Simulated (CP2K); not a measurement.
## Energy of LaSb along an even scaling of the cell

System: LaSb (Fm-3m, 2 atoms in the cell).
Method: Kohn-Sham DFT of a periodic cell, PBEsol, GTH-PBE with UZH-TZVP basis, no spin polarisation (CP2K 2026.2).

The 6 runs differ only in the geometry, by an even scaling of the cell at fixed fractional positions. The structure derives from an entry of the Crystallography Open Database.

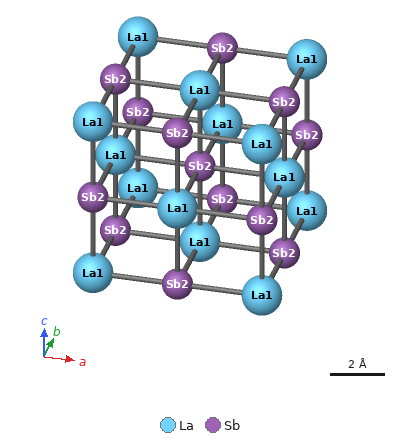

Figure 1. The structure of run 4 (ball-and-stick view of the cell 4 times as large as that of the calculation, set on its symmetry axes, seen at an oblique angle; atoms are numbered from 1 in the order of the input).

### Input of run 4
```
&GLOBAL
  PROJECT lasb_eos
  RUN_TYPE ENERGY_FORCE
  PRINT_LEVEL LOW
&END GLOBAL
&FORCE_EVAL
  METHOD QS
  STRESS_TENSOR ANALYTICAL
  &DFT
    BASIS_SET_FILE_NAME BASIS_MOLOPT_UCL
    BASIS_SET_FILE_NAME BASIS_MOLOPT_UZH
    POTENTIAL_FILE_NAME GTH_POTENTIALS
    WFN_RESTART_FILE_NAME previous-RESTART.kp
    &MGRID
      CUTOFF 450
      REL_CUTOFF 60
      NGRIDS 5
    &END MGRID
    &QS
      METHOD GPW
      EPS_DEFAULT 1.0E-10
    &END QS
    &KPOINTS
      SCHEME MONKHORST-PACK 7 7 7
      GAMMA_CENTERED T
      SYMMETRY T
      SYMMETRY_BACKEND SPGLIB
    &END KPOINTS
    &SCF
      SCF_GUESS RESTART
      EPS_SCF 1.0E-6
      MAX_SCF 100
      ADDED_MOS 15
      CHOLESKY OFF
      EPS_EIGVAL 1.0E-7
      &DIAGONALIZATION ON
        ALGORITHM STANDARD
      &END DIAGONALIZATION
      &MIXING ON
        METHOD BROYDEN_MIXING
        ALPHA 0.4
        BETA 1.5
        NBUFFER 8
      &END MIXING
      &SMEAR ON
        METHOD FERMI_DIRAC
        ELECTRONIC_TEMPERATURE 300.56
      &END SMEAR
    &END SCF
    &XC
      &XC_FUNCTIONAL
        &GGA_X_PBE_SOL
        &END GGA_X_PBE_SOL
        &GGA_C_PBE_SOL
        &END GGA_C_PBE_SOL
      &END XC_FUNCTIONAL
    &END XC
    &PRINT
      &KPOINTS ON
      &END KPOINTS
      &MULLIKEN ON
      &END MULLIKEN
      &MO ON
        ENERGIES T
        OCCUPATION_NUMBERS T
        &EACH
          QS_SCF 0
        &END EACH
        ADD_LAST NUMERIC
      &END MO
    &END PRINT
  &END DFT
  &SUBSYS
    &CELL
      A 4.6195154387 0.0000000000 0.0000000000
      B 2.3097577194 4.0006177231 0.0000000000
      C 2.3097577194 1.3335392411 3.7718185612
      PERIODIC XYZ
    &END CELL
    &COORD
      SCALED
      La  0.0000000000 0.0000000000 0.0000000000
      Sb  0.5000000000 0.5000000000 0.5000000000
    &END COORD
    &KIND La
      BASIS_SET TZVP-MOLOPT-SR-GTH-q11
      POTENTIAL GTH-PBE-q11
    &END KIND
    &KIND Sb
      BASIS_SET TZVP-MOLOPT-PBE-GTH-q5
      POTENTIAL GTH-PBE-q5
      POTENTIAL_FILE_NAME POTENTIAL_UZH
    &END KIND
    &PRINT
      &ATOMIC_COORDINATES ON
      &END ATOMIC_COORDINATES
      &CELL ON
      &END CELL
    &END PRINT
  &END SUBSYS
  &PRINT
    &FORCES ON
    &END FORCES
    &STRESS_TENSOR ON
    &END STRESS_TENSOR
  &END PRINT
&END FORCE_EVAL
```

Command:
```bash
OMP_NUM_THREADS=1 cp2k.psmp -i lasb_eos.inp -o lasb_eos.out
```

Lattice vectors (Å) and fractional positions of run 4:
```
   4.619515    0.000000    0.000000
   2.309758    4.000618    0.000000
   2.309758    1.333539    3.771819
La  0.000000  0.000000  0.000000
Sb  0.500000  0.500000  0.500000
```

Run 5 differs from it as follows:
```diff
-      A 4.6195154387 0.0000000000 0.0000000000
-      B 2.3097577194 4.0006177231 0.0000000000
-      C 2.3097577194 1.3335392411 3.7718185612
+      A 4.6495131328 0.0000000000 0.0000000000
+      B 2.3247565664 4.0265964882 0.0000000000
+      C 2.3247565664 1.3421988294 3.7963115758
```

### Results, with one run withheld

| run | volume per atom (Å³) | free energy per atom, from the lowest run given (meV) | pressure (GPa) |
| --- | --- | --- | --- |
| 1 | 32.120 | 27.45 | 4.32 |
| 2 | 32.803 | 12.18 | 2.86 |
| 3 | 33.487 | 2.86 | 1.53 |
| 4 | 34.853 | 0.00 | −0.79 |
| 5 | 35.537 | ? | ? |
| 6 | 36.220 | 15.13 | −2.70 |

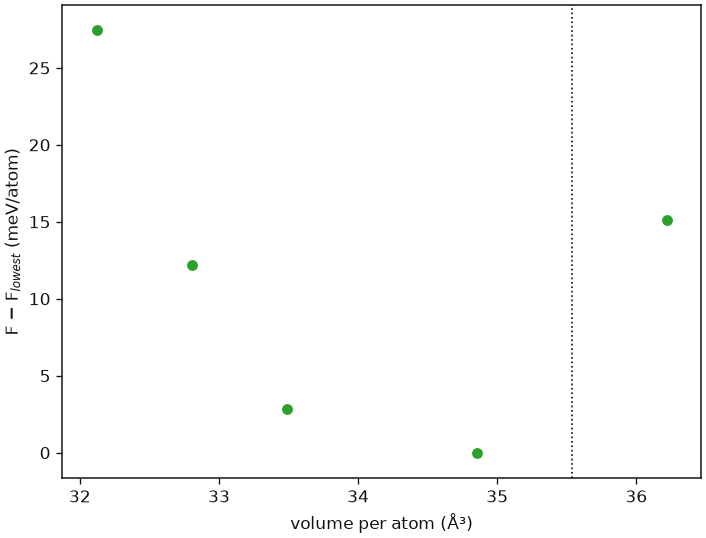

Figure 2. Free energy per atom of the runs given; the dotted line marks run 5.

Estimate the energy of run 5 from the others.

A cubic polynomial in V^(−2/3) (the Birch–Murnaghan form), fitted to the 5 runs given, misses them by under 0.01 meV per atom. With x = V^(−2/3) − 0.09558 Å⁻², it reads F = 0.19512 + 2933.9 x + 1.5186e+06 x² − 2.0886e+06 x³ (meV per atom). At run 5 it gives 5.53 meV per atom, and the run itself gives 5.53. The slope of the fit gives a pressure −dF/dV of −1.79 GPa there, and the run prints −1.79 GPa. The fit has its minimum at 34.360 Å³ per atom, where V d²F/dV² gives 56.6 GPa: the bulk modulus at this level, since symmetry fixes the shape and the positions.

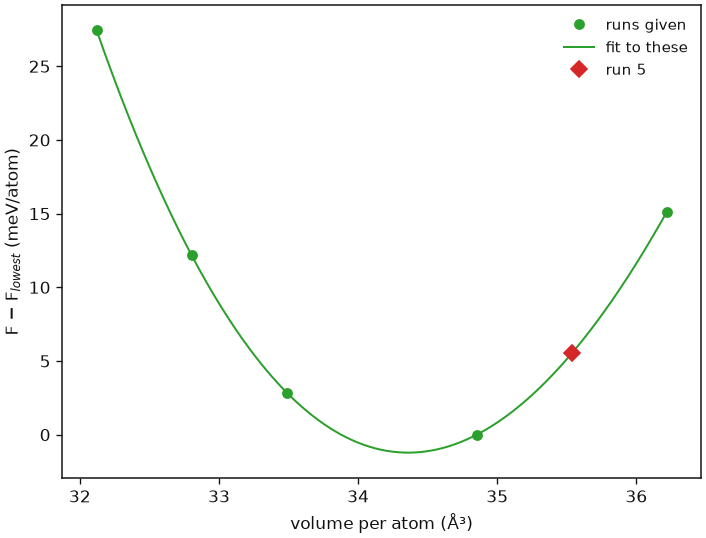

Figure 3. The fit and the withheld run.

### Some lines of the output (run 5)
```
[...]
  Total energy:                                               -37.23413786412310
  Total energy (extrapolated to T->0):                        -37.23411781237152
 MO| E(Fermi):            0.226759 a.u.          6.170425 eV
 MO| Band gap:            0.154101 a.u.          4.193291 eV
 MO| Band gap:            0.103605 a.u.          2.819224 eV
 MO| Band gap:            0.093567 a.u.          2.546079 eV
 MO| Band gap:            0.147979 a.u.          4.026724 eV
 MO| Band gap:            0.120695 a.u.          3.284280 eV
 MO| Band gap:            0.082042 a.u.          2.232489 eV
 MO| Band gap:            0.080185 a.u.          2.181945 eV
 MO| Band gap:            0.112956 a.u.          3.073683 eV
 MO| Band gap:            0.116861 a.u.          3.179951 eV
 MO| Band gap:            0.143858 a.u.          3.914584 eV
 MO| Band gap:            0.109109 a.u.          2.969020 eV
```

Run times: 6 timed runs behind this (PBEsol single point; inputs of 2 atoms) needed 1.9 to 2.8 min of wall time each (median 2 min), on one thread of Intel Xeon Platinum 8375C (Ice Lake). The hosts were shared with other jobs.
